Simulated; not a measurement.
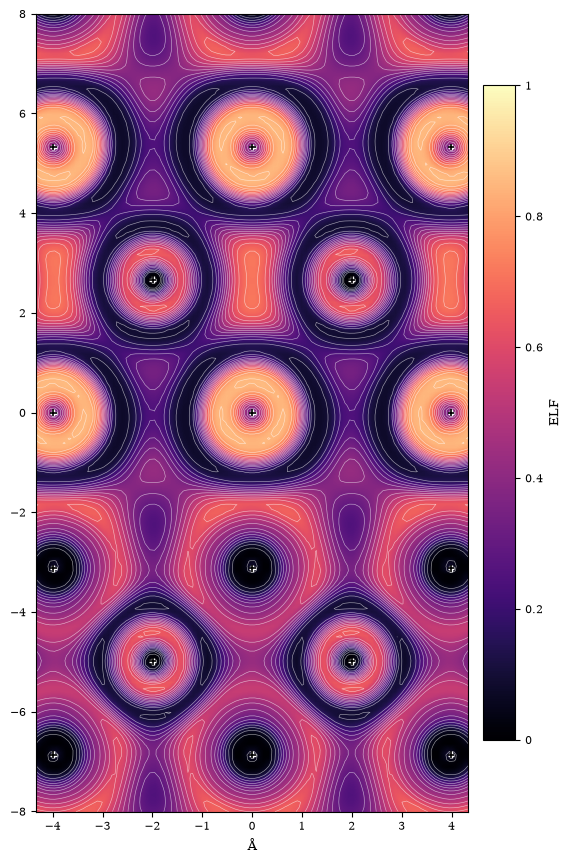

The ELF on a plane through atoms (crosses mark nuclei in the plane).

Level of theory: DFT PBEsol, scalar-relativistic, plane waves, PAW.

Candidates:
A. Zr2Au, a = 3.27 Å, b = 3.27 Å, c = 11.53 Å, α = 90.00°, β = 90.00°, γ = 90.00°. Space group I4/mmm; computed without spin polarisation.
B. Zr2Ga, a = 6.43 Å, b = 6.43 Å, c = 5.55 Å, α = 90.00°, β = 90.00°, γ = 90.00°. Space group I4/mcm; changed on purpose from its base cell (biaxial strain in the a-b plane, c and atoms relaxed: -3.0 %); computed pressure about 4 GPa in this cell.
C. YTiGe, a = 3.99 Å, b = 3.99 Å, c = 15.31 Å, α = 90.00°, β = 90.00°, γ = 90.00°. Space group I4/mmm; computed without spin polarisation.

Which system is this?

Answer. Candidate C: YTiGe on the (100) plane of the conventional cell, which holds Y, Ti and Ge. Ti–Ge (2.73 Å): the ELF is about 0.40 at the midpoint. Y–Ge (3.12 Å): the ELF peaks at about 0.65 in the valence shell of Ge, 1.2 Å from its nucleus, and drops to about 0.10 between the two atoms.

Time and hardware: 3 timed runs behind this (PBEsol cell relaxation; inputs of 3 to 12 atoms) needed 2 to 5.3 min of wall time each, on one thread of Arm Neoverse V2 or Intel Xeon 6975P-C (Granite Rapids). The hosts were shared, and the program was a development build.
